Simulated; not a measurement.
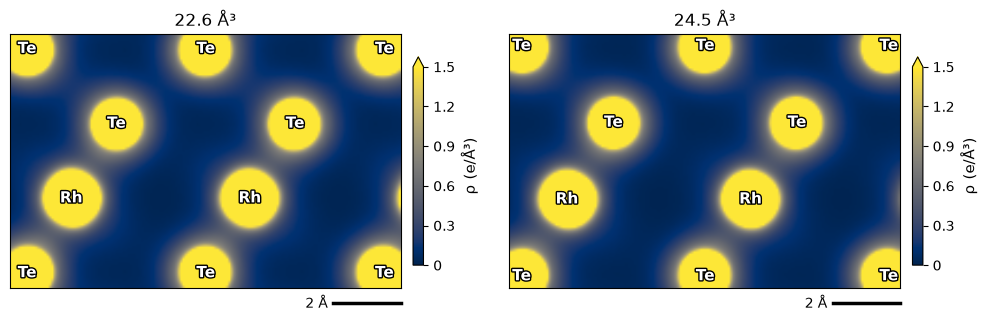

Te₂Rh. The valence charge density (pseudo) of cells scaled evenly to different volumes (given per atom above each panel), on the (110) plane of each (indices in the axes of the cell below), at one length scale and on one colour scale.

Level of theory: Kohn-Sham DFT of a periodic cell, PBE, built-in PAW.

The largest cell:

```
Te Rh
1.0
     3.94596    0.00000    0.00000
    -1.97298    3.41730    0.00000
     0.00000    0.00000    5.44583
Te Rh
2 1
Direct
  0.66667 0.33333 0.75000
  0.33333 0.66667 0.25000
  0.00000 0.00000 0.00000
```

| volume (Å³/atom) | Te–Rh contact in the plane (Å) | ρ at its midpoint (e/Å³) | pressure (GPa) | 
| --- | --- | --- | --- |
| 22.56 | 2.583 | 0.517 | 11.5 | 
| 24.00 | 2.637 | ? | ? | 
| 24.48 | 2.654 | 0.460 | 1.5 | 

What values belong in the row with question marks?

Answer. Over the known rows ln ρ falls by 1.65 per Å of Te–Rh distance (the line through the two), which gives 0.473 e/Å³ at 2.637 Å; the calculation gives 0.474 e/Å³. For the pressure, a straight line in volume between the neighbouring rows gives 4.0 GPa; the calculation gives 3.6, lower because pressure rises ever faster on compression.

Time and hardware: 3 timed runs behind this (PBE single point; inputs of 3 atoms) needed 3.6 to 4.5 s of wall time each, on 2 threads of Intel Xeon at 2.7 GHz. Launch command: `dft run input.yaml --threads 2 --pin off --max-ram 5120MiB --backend cpu --events-out ev --progress --plain --runs-dir out`. The hosts were shared, so the times are rough. The program was a development build.
